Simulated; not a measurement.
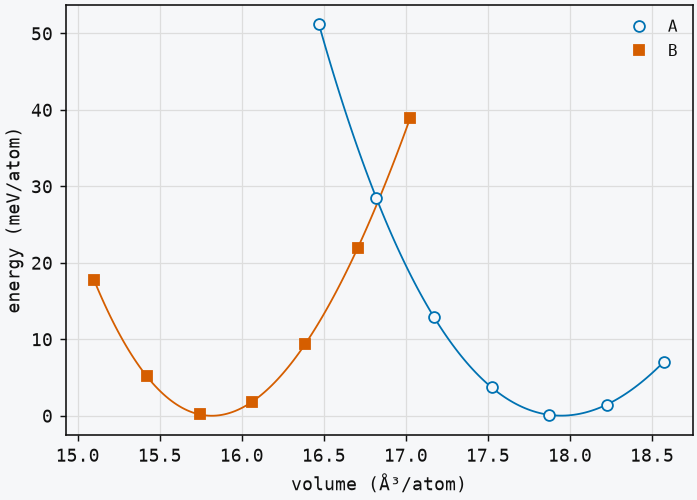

The figure compares two calculations of the energy against volume, each curve from its own zero. The first is for AgAu, space group P-6m2 (No. 187).

The cell holds 2 atoms.

How it was computed, with an electronic-structure code: all-electron LAPW DFT, no spin polarisation; energies at scaled volumes of the given cell, shape and fractions fixed, counted from the fit's minimum, third-order Birch-Murnaghan fit. Level: PBE.

| setting | value |
| --- | --- |
| k mesh | 10×10×6 |
| occupations | Fermi–Dirac |
| smearing width | 0.05 eV |
| potentials | all electron LAPW, scalar relativistic |
| program settings | basis error eV/atom 0.0005 |

In the second, Au is replaced by Rh on all its sites, which gives AgRh in the same structure.

Q: Which of A and B is the second calculation, and what did the change do?

A: B. The equilibrium volume falls from 17.95 to 15.82 Å³/atom (−12 %) and the bulk modulus rises from 112 to 158 GPa (+41 %).

For AgAu, limits of the calculation: spin-orbit coupling left out, heavy elements; the atomic fractions, and in a volume scan the shape, are frozen while scaling, which makes layered, chain and framework solids too stiff.

For AgRh, limits of the calculation: the atomic fractions, and in a volume scan the shape, are frozen while scaling, which makes layered, chain and framework solids too stiff.

V0 and the bulk modulus come from third-order Birch–Murnaghan fits.

Run times: of two timed runs behind this (PBE equation of state; inputs of 2 atoms), the shorter took 2.1 min of wall time and the longer 12 min, on one thread of AMD EPYC 9R45 (Zen 5) or Intel Xeon at 2.5 GHz (Skylake/Cascade Lake). The hosts were shared, and the program was a development build.
